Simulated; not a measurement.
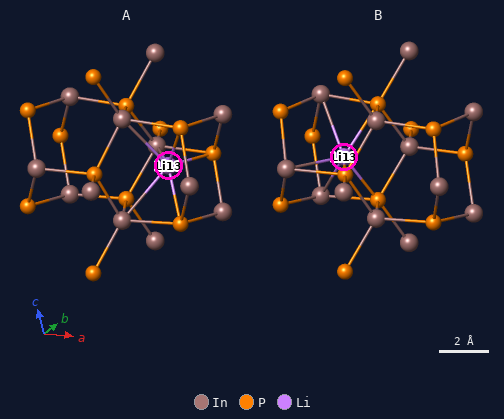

The two relaxed end points of a path for a defect cell of composition LiIn6P6 (cell charge +1) (13 atoms in the cell). The picture is a ball-and-stick view of the atoms within 5.3 Å of the middle of the path, seen slightly off an axis. The moving atom is ringed, with any periodic copies. Bonds to atoms that aren't drawn are left out.

Theory: DFT PBEsol, scalar-relativistic, plane waves, PAW.

The input:
```yaml
crystal:
  lattice:
    - [0.0, 0.0, 6.8109863045]
    - [0.0, 7.1857340302, 0.0]
    - [-6.223028215, -3.5928670151, 0.0]
  atoms:
    - { symbol: In, position: [0.5054056855, 0.3371561355, 0.3371769168] }
    - { symbol: In, position: [0.5054159571, 0.9999754739, 0.6628128306] }
    - { symbol: In, position: [0.505450208, 0.6627806089, 0.9999963931] }
    - { symbol: In, position: [-0.0044903828, 0.6495964957, 0.6495630149] }
    - { symbol: In, position: [-0.0045027012, 0.3504501668, 1.0000073371] }
    - { symbol: In, position: [-0.0044937737, 1.0000406135, 0.3504422093] }
    - { symbol: P, position: [0.8766320977, 0.3218312722, 0.3218103415] }
    - { symbol: P, position: [0.8766441516, 1.0000245261, 0.6781986281] }
    - { symbol: P, position: [0.8766829684, 0.6782329072, 1.0000036069] }
    - { symbol: P, position: [0.3729210103, 0.6689591194, 0.6689943166] }
    - { symbol: P, position: [0.3728962407, 0.3310013332, 0.9999914301] }
    - { symbol: P, position: [0.372917294, 0.9999564377, 0.3310021462] }
    - { symbol: Li, position: [0.2212312927, 2.08104e-05, 7.2749e-06] }
total_charge: 1
basis:
  ecutwfc: 420
  xc_grid: 2
kpoints:
  mp_grid: { grid: [2, 2, 2], shift: [0.0, 0.0, 0.0] }
hamiltonian:
  xc: pbesol
scf:
  occupations: { method: gaussian, width: 0.02 }
output:
  forces: true
neb:
  images: 3
  f_tol: 0.05
  max_iterations: 70
  order_check: false
  final_atoms:
    - { symbol: In, position: [0.4954972988, 0.3504428298, 0.3504501668] }
    - { symbol: In, position: [0.4955096172, 1.0000334808, 0.6495964957] }
    - { symbol: In, position: [0.4955062263, 0.6495984042, 1.0000406135] }
    - { symbol: In, position: [0.005450208, 0.6627842158, 0.6627806089] }
    - { symbol: In, position: [0.0054159571, 0.3371626434, 0.9999754739] }
    - { symbol: In, position: [0.0054056855, 0.9999792187, 0.3371561355] }
    - { symbol: P, position: [0.8728962407, 0.3310099031, 0.3310013332] }
    - { symbol: P, position: [0.8729210103, 0.9999648028, 0.6689591194] }
    - { symbol: P, position: [0.872917294, 0.6689542916, 0.9999564377] }
    - { symbol: P, position: [0.3766829684, 0.6782293003, 0.6782329072] }
    - { symbol: P, position: [0.3766441516, 0.3218258979, 1.0000245261] }
    - { symbol: P, position: [0.3766320977, 1.0000209306, 0.3218312722] }
    - { symbol: Li, position: [-0.2787687073, 1.35356e-05, 2.08104e-05] }
```

Command:
```bash
dft run input.yaml --threads 4 --pin off --max-ram 10240MiB --backend cpu --events-out ev --progress --plain --runs-dir out
```

**What barrier does the band find between them, and by what path?**

The barrier is about 0.51 eV in both directions, with image 2 at the top; the ends have the same energy. The Li atom travels furthest, 3.41 Å from end to end, along −a, on a straight line. At the highest image its nearest neighbour (P) is 2.37 Å away, against 2.59 Å at the start, and the surrounding atoms stand up to 0.13 Å off the mean of their end positions. The band converged in 4 iterations. The largest component of the band force went from 1.1 to 0.016 eV/Å. The climbing image converged on the top of the path. Its curvatures weren't checked.

Energies of the converged images:

```tsv
image	path (Å)	E (eV)
0	0.00	0.000
1	0.91	0.223
2	1.81	0.514
3	2.60	0.235
4	3.38	0.000
```

The geometry at the top of the path:

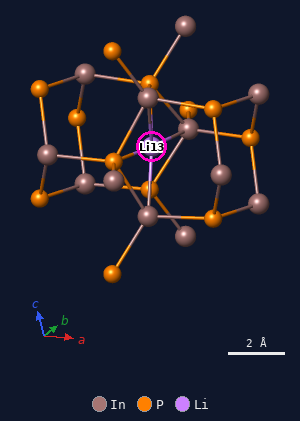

Limits of the set-up: the periodic images lie only 6.8 Å apart, so the values are limited by the cell's size; the cell is charged, on a uniform background, and energies carry no finite-size correction.

Time and hardware: a run of the PBEsol path search behind this (13 atoms in its input) needed 35 s (wall time) on 4 threads of Intel Xeon at 2.6 GHz (Ice Lake), with a peak memory of 1.2 GiB. The host was shared, so the time is rough. The program was a development build.
